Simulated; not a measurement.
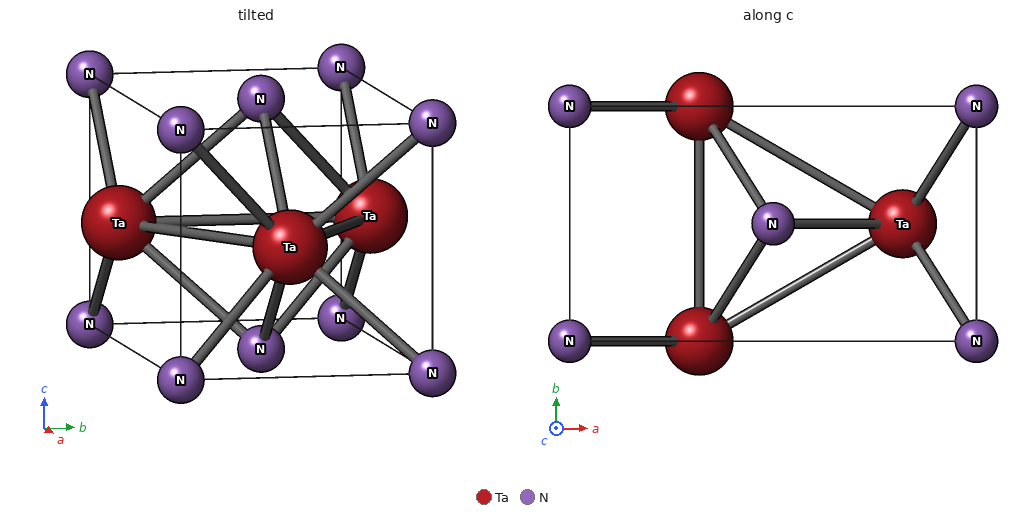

The figure gives a ball-and-stick picture of the atoms, viewed slightly off an axis and along the c axis. Atoms at the boundary of the conventional unit cell (the box) are drawn once for each face, edge or corner they touch.

TaN, space group Cm (No. 8), a = 5.09 Å, b = 2.94 Å, c = 2.88 Å, α = 90.00°, β = 90.00°, γ = 90.00°.

Results below were computed with an electronic-structure code, DFT LDA, scalar-relativistic, plane waves, PAW; the settings were a kinetic-energy cutoff of 650 eV, k-points about 0.14 Å⁻¹ apart, Gaussian smearing of 0.15 eV, no spin polarisation.

Predict the gap.

Answer. No gap: in this calculation bands cross the Fermi level.

What pressure does the calculation give for this cell?

Answer. The computed pressure is -9.8 GPa (stretched: it would shrink). The stress isn't hydrostatic: its largest component is 10.8 GPa in size.

The starting point was a structure as deposited in the Crystallography Open Database. The cell was then strained or its atoms displaced on purpose. The program was used for an electronic-structure calculation on it.

At this level of theory the cell isn't at rest (stretched, at -10 GPa and force components up to 1.0 eV/Å), so its distances can differ from those at equilibrium, the more so the softer the solid.

The LDA single point behind this (2 atoms in its input) took 2.3 min on one thread of Intel Xeon at 2.5 GHz (Skylake/Cascade Lake), with a peak memory of 1.1 GiB. Launch command: `dft run input.yaml --threads 1 --pin off --max-ram 2560MiB --backend cpu --events-out ev --progress --plain --runs-dir out`. The host was shared with other jobs. The program was a development build.
